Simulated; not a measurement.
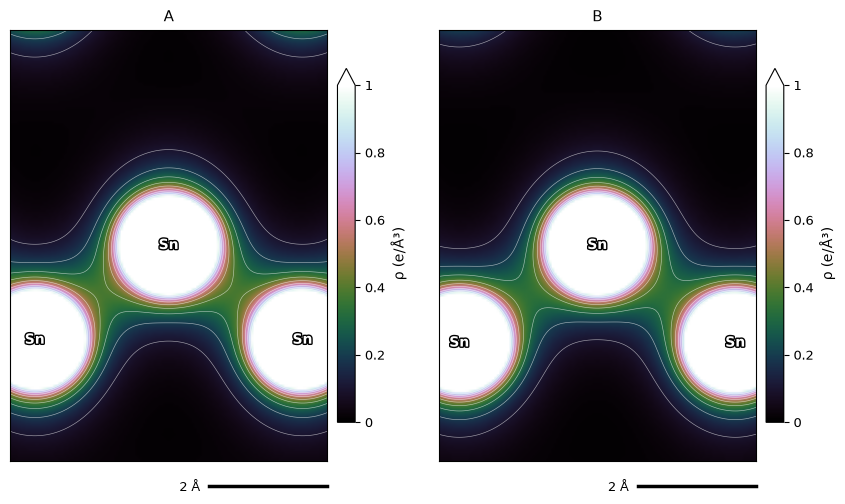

Sn. The valence pseudo-density of two cells that differ in size, on the (010) plane of each (indices in the axes of the calculation cell), at one length scale and on one colour scale: B has 36.0 Å³ an atom and A 32.9.

All numbers below come from DFT PBEsol, scalar-relativistic, plane waves, PAW.

Core electrons are frozen (PAW), and the valence fields are smoothed inside the atomic spheres.

What does the compression do to the bonding and the properties?

Answer. From the larger cell to the smaller, the shortest Sn–Sn contact goes from 2.86 to 2.78 Å, and the density at its midpoint from 0.34 to 0.38 e/Å³; the pressure goes from −1.2 to 2.9 GPa.

Run times: of two timed runs behind this (PBEsol single point; inputs of 4 atoms), the shorter took 42 s of wall time and the longer 48 s, on one thread of Arm Neoverse V1. The hosts were shared with other jobs. The program was a development build.
